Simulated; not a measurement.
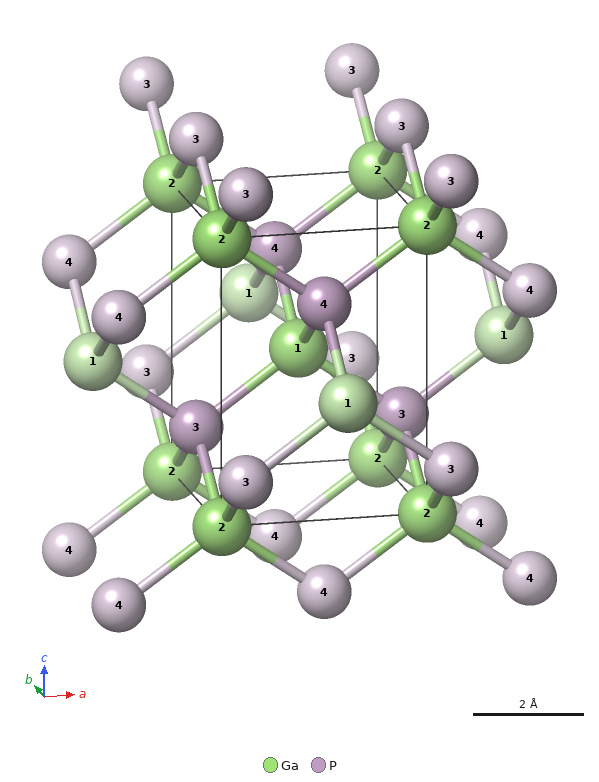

*The input geometry (ball-and-stick view of the cell of the calculation, seen slightly off an axis; neighbours outside the cell are drawn fainter; atoms are numbered from 1 in the order of the input). An atom can appear more than once, as a periodic image.*

Near neighbours in the periodic cell (some may lie outside the picture): Ga has 4 P at 2.36 Å; P has 4 Ga at 2.36 Å.

## Run report: GaP, single-point calculation

GaP (C222₁, 4 atoms in the cell), computed with DFT, LDA, plane waves, PAW, no spin polarisation.

The structure derives from an entry of the Crystallography Open Database. Some settings of this run were made unusual or wrong on purpose. Figures and captions count atoms from 1; the log counts them from 0 in places.

The input:
```yaml
crystal:
  lattice:
    - [0.0, -2.72525, -2.72525]
    - [0.0, 2.72525, -2.72525]
    - [5.4505, 0.0, 0.0]
  atoms:
    - { symbol: Ga, position: [0.4972479589, 0.5027520411, 0.5] }
    - { symbol: Ga, position: [0.0027520411, -0.0027520411, 0.0] }
    - { symbol: P, position: [-0.0020245653, 0.4979754347, 0.25] }
    - { symbol: P, position: [0.5020245653, 0.0020245653, 0.75] }
basis:
  ecutwfc: 420
kpoints:
  mp_grid: { grid: [8, 8, 6] }
hamiltonian:
  xc: lda
scf:
  occupations: { method: gaussian, width: 0.05 }
  mixing: { algorithm: broyden, beta: 0.95, ndim: 1, preconditioner: none }
  max_iter: 75
output:
  forces: true
  eigenvalues: true
  stress: true
```

Hardware: 2 threads of Intel Xeon (Granite Rapids), 192 GiB of memory available, shared host.

Launched with:
```bash
dft run input.yaml --threads 2 --pin off --max-ram 5120MiB --backend cpu --events-out ev --progress --plain --runs-dir out
```

Output:
```
Engine: dft, x86_64-unknown-linux-gnu
Pseudopotentials: kind: paw
Pseudopotential: Ga, paw, valence charge 13, recommended cutoff 420 eV (normal), Ga.paw
Pseudopotential: P, paw, valence charge 5, recommended cutoff 420 eV (normal), P.paw
Functional definition: SPW92
  exchange = slater_x
  correlation = pw_c
Crystal: 4 atoms, lattice volume = 80.962 Å³
Basis set: ecut = 420 eV, 1539 PW (Γ)
Bands: 22, of which v1, the nominal top of the filled ones, is band 18 counted from 1 (17 counted from 0)
Symmetry: 4 space group operations
Space group: C2221 (ITA 20), of the structure as read, at distance tolerance 4.3e-5 Å
k-points: 84 of 384 (time reversal used)
Non-local potential: Ga, projectors of the file, l = 0: 2, l = 1: 2, l = 2: 3, l = 3: 1
Non-local potential: P, projectors of the file, l = 0: 2, l = 1: 2, l = 2: 2
PAW form: soft (Blöchl's): semilocal exchange-correlation on the pseudo side does not see the compensation charge
PAW frozen core: Ga, regenerated for the run's functional, and the local potential with it (the file was generated under x = pbe(κ = 0.804, μ = 0.2195149727645171), c = pbe(β = 0.06672455060314922))
PAW frozen core: P, regenerated for the run's functional, and the local potential with it (the file was generated under x = pbe(κ = 0.804, μ = 0.2195149727645171), c = pbe(β = 0.06672455060314922))
PAW one-centre angular grid: Ga, 590 points (default); XC on 64 Gauss nodes
PAW one-centre angular grid: P, 110 points (default); XC on 64 Gauss nodes
Initial density: superposition of atomic densities (neutral atoms: chi_scale 0, normalization atom), corrected by the library's trained network
Initial wavefunctions: pseudopotential atomic-orbital guess
Functional: x = slater, c = lda
SCF iter   1: F=—  HF=-8867.524933 eV  |F-HF|=—  |Δ(HF+E_count)|=         —  Δρ=6.57e-3  dr2=3.51e-2  ethr=1.77e-3  ⟨swp⟩=6.6  Hψ=9416  notcnv=0
SCF iter   2: F=—  HF=-8867.521766 eV  |F-HF|=—  |Δ(HF+E_count)|=   3.17e-3  Δρ=4.40e-3  dr2=2.91e-2  ethr=9.75e-5  ⟨swp⟩=3.7  Hψ=4811  notcnv=0  κ⁻¹=1.0e0(r=1)
SCF iter   3: F=—  HF=-8867.511665 eV  |F-HF|=—  |Δ(HF+E_count)|=   1.01e-2  Δρ=8.77e-4  dr2=8.94e-4  ethr=8.08e-5  ⟨swp⟩=3.2  Hψ=3919  notcnv=0  κ⁻¹=1.0e0(r=1)
SCF iter   4: F=—  HF=-8867.511517 eV  |F-HF|=—  |Δ(HF+E_count)|=   1.48e-4  Δρ=9.19e-4  dr2=3.91e-4  ethr=2.48e-6  ⟨swp⟩=2.1  Hψ=3628  notcnv=0  κ⁻¹=1.0e0(r=1)
SCF iter   5: F=—  HF=-8867.511154 eV  |F-HF|=—  |Δ(HF+E_count)|=   3.63e-4  Δρ=4.05e-4  dr2=8.42e-5  ethr=1.08e-6  ⟨swp⟩=2.0  Hψ=3364  notcnv=0  κ⁻¹=1.0e0(r=1)
SCF iter   6: F=—  HF=-8867.511100 eV  |F-HF|=—  |Δ(HF+E_count)|=   5.41e-5  Δρ=1.64e-4  dr2=4.05e-5  ethr=2.34e-7  ⟨swp⟩=2.0  Hψ=3368  notcnv=0  κ⁻¹=1.0e0(r=1)
SCF iter   7: F=—  HF=-8867.511124 eV  |F-HF|=—  |Δ(HF+E_count)|=   2.46e-5  Δρ=2.66e-4  dr2=4.71e-5  ethr=1.12e-7  ⟨swp⟩=2.1  Hψ=3439  notcnv=0  κ⁻¹=1.0e0(r=1)
SCF iter   8: F=—  HF=-8867.511094 eV  |F-HF|=—  |Δ(HF+E_count)|=   3.09e-5  Δρ=1.42e-4  dr2=8.83e-6  ethr=1.12e-7  ⟨swp⟩=2.0  Hψ=3383  notcnv=0  κ⁻¹=1.0e0(r=1)
SCF iter   9: F=—  HF=-8867.511085 eV  |F-HF|=—  |Δ(HF+E_count)|=   8.22e-6  Δρ=5.58e-5  dr2=2.73e-6  ethr=2.45e-8  ⟨swp⟩=2.0  Hψ=3392  notcnv=0  κ⁻¹=1.0e0(r=1)
SCF iter  10: F=—  HF=-8867.511085 eV  |F-HF|=—  |Δ(HF+E_count)|=  8.75e-10  Δρ=4.64e-5  dr2=2.19e-6  ethr=7.58e-9  ⟨swp⟩=3.1  Hψ=3904  notcnv=0  κ⁻¹=1.0e0(r=1)
SCF iter  11: F=—  HF=-8867.511085 eV  |F-HF|=—  |Δ(HF+E_count)|=   1.73e-7  Δρ=5.37e-5  dr2=1.42e-6  ethr=6.09e-9  ⟨swp⟩=2.0  Hψ=3398  notcnv=0  κ⁻¹=1.0e0(r=1)
SCF iter  12: F=—  HF=-8867.511084 eV  |F-HF|=—  |Δ(HF+E_count)|=   1.34e-6  Δρ=2.00e-5  dr2=2.12e-7  ethr=3.95e-9  ⟨swp⟩=2.0  Hψ=3390  notcnv=0  κ⁻¹=1.0e0(r=1)
SCF iter  13: F=—  HF=-8867.511084 eV  |F-HF|=—  |Δ(HF+E_count)|=   1.28e-7  Δρ=8.86e-6  dr2=1.19e-7  ethr=2.78e-10  ⟨swp⟩=6.2  Hψ=8685  notcnv=0  κ⁻¹=1.0e0(r=1)
SCF iter  14: F=—  HF=-8867.511084 eV  |F-HF|=—  |Δ(HF+E_count)|=   4.66e-8  Δρ=1.27e-5  dr2=1.04e-7  ethr=2.78e-10  ⟨swp⟩=6.0  Hψ=8528  notcnv=0  κ⁻¹=1.0e0(r=1)
SCF iter  15: F=-8867.511084 eV  HF=-8867.511084 eV  |F-HF|=8.23e-8  |Δ(HF+E_count)|=   5.99e-8  Δρ=8.17e-6  dr2=2.89e-8  ethr=2.78e-10  ⟨swp⟩=5.0  Hψ=7078  notcnv=0
SCF 1 converged in 15 iterations: F = -8867.511084 eV  dr2 = 2.89e-8
  greatest PAW one-centre occupation: 0.994 electrons in one spin orbital (limit 2), on the Ga atom at site 0 (counted from 0), in its partial waves of l = 2
```

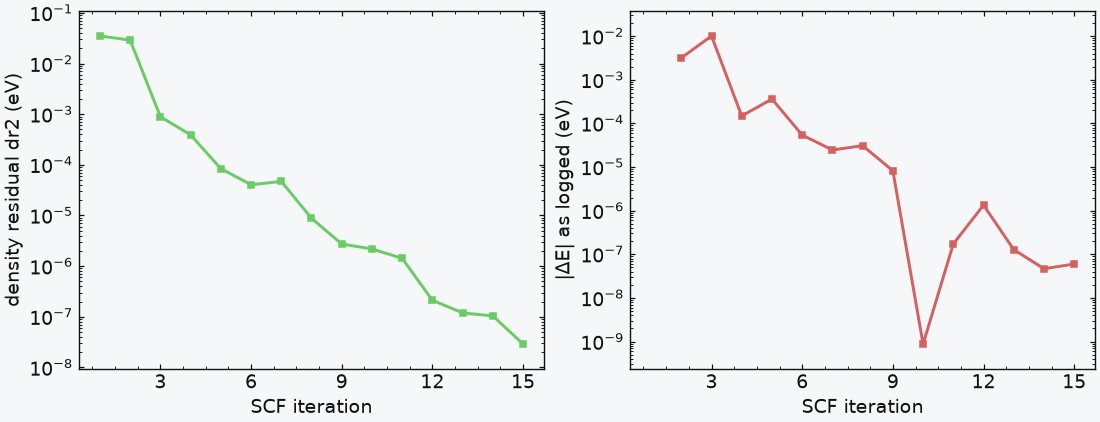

*Convergence of the self-consistent field: density residual dr2 and size of the energy change against the SCF iteration.*

The residual falls almost steadily, with no more than small rises.

```
SCF converged after 15 iterations
Stability not checked: this state was not tested for a lower state beside it, because the mixer in use, unlike msr1, does not test its closes by its own steps (another_mixer; see scf.mixing.algorithm and scf.lower_state_search)
Free energy (F): -8867.511084 eV
Harris-Foulkes:  -8867.511084 eV  (|F-HF|=8.23e-8)
Internal energy: -8867.511084 eV  (E = F + TS)
E sigma→0 (E₀):  -8867.511084 eV
Fermi energy:    7.560916 eV
--- Per-component energies (eV) ---
  E_band       = -128.894406
  E_kinetic    = 373.251319
  E_local      = -4411.778593  (includes V_loc(G=0)·N_el)
  E_nonlocal   = 923.985418
  E_hartree    = 2034.756006
  E_xc         = -260.191771
  E_vxc        = -239.259478  (∫ρ·V_xc dr)
  E_paw        = -4905.916838  (= ΣΔE_a)
  E_vpaw       = -844.619078  (= ΣTr[D̂ρ^β])
  E_aug_tail   = -0.000233  (compensation charges beyond the density's cutoff)
  E_ewald      = -2625.308054
  E_core_change = 3.691663  (= ΣΔE_core)
  E_smearing   = -0.000000  (= −TS)
  E_closure    = 0.000000  (closes the sum)
  Σ components = -8867.511084   (vs F -8867.511084, Δ=0.00e0)
--- Forces (eV/Å), atoms counted from 1 ---
  atom   1  Ga     0.00000000    -0.04191298    -0.00000000
  atom   2  Ga     0.00000000     0.04191298    -0.00000000
  atom   3  P      0.00000000     0.00000000    -0.01376110
  atom   4  P      0.00000000     0.00000000     0.01376110
  max |Σ_I F_I| component: 2.78e-17 eV/Å
--- Stress (GPa, compression-positive) ---
       -2.769294       0.000000       0.000000
        0.000000      -2.737306       0.000000
        0.000000       0.000000      -2.736468
  P = ⅓ Tr σ = -2.7477 GPa (-27.477 kbar)
--- Band table (eV; the first three rows and the last of 84) ---
  k-point 0: bands = ["-7.9536", "-7.8411", "-7.8411", "-7.8409", "-7.7786", "-7.7766", "-7.7765", "-7.7429", "-7.7427", "-7.7212", "-5.6789", "-2.6795", "-0.0092", "4.1315", "4.1322", "6.8395", "6.8397", "6.8400", "8.3373", "8.4486", "8.5197", "10.6269"]
  k-point 1: bands = ["-7.9476", "-7.8510", "-7.8370", "-7.8369", "-7.7811", "-7.7810", "-7.7758", "-7.7447", "-7.7412", "-7.7226", "-5.5584", "-3.1164", "0.5598", "4.2487", "4.2494", "5.9249", "6.5070", "6.5073", "8.2814", "8.8862", "9.2961", "10.3090"]
  k-point 2: bands = ["-7.9304", "-7.8756", "-7.8256", "-7.8255", "-7.7933", "-7.7933", "-7.7685", "-7.7502", "-7.7373", "-7.7265", "-5.2047", "-3.9059", "1.7383", "4.5220", "4.5927", "4.5945", "5.8231", "5.8234", "8.4514", "9.4920", "9.6088", "10.4709"]
  k-point 83: bands = ["-7.9340", "-7.9340", "-7.8036", "-7.8036", "-7.7818", "-7.7818", "-7.7580", "-7.7580", "-7.7342", "-7.7342", "-2.5846", "-2.5846", "0.1961", "0.1961", "3.2194", "3.2194", "3.3667", "3.3667", "11.4202", "11.4202", "11.6104", "11.6104"]
```

What the run reported:

| quantity | value |
| --- | --- |
| outcome | converged |
| space group (tolerance 0.01 Å) | C222₁ (20) |
| electrons treated | 36 |
| free energy | −8867.5111 eV |
| Fermi energy | 7.561 eV |
| gap on the k-point mesh | 1.44 eV |
| pressure | −2.75 GPa |
| largest force (length of the vector) | 0.042 eV/Å |
| wall time | 6.1 s (CPU time 12 s) |
| peak memory | 0.41 GiB |

A setting was made wrong on purpose: mixing far too strong (`scf.mixing`). It hardly changed the energy here: the run converged to that of the sound run within 1 meV per atom.
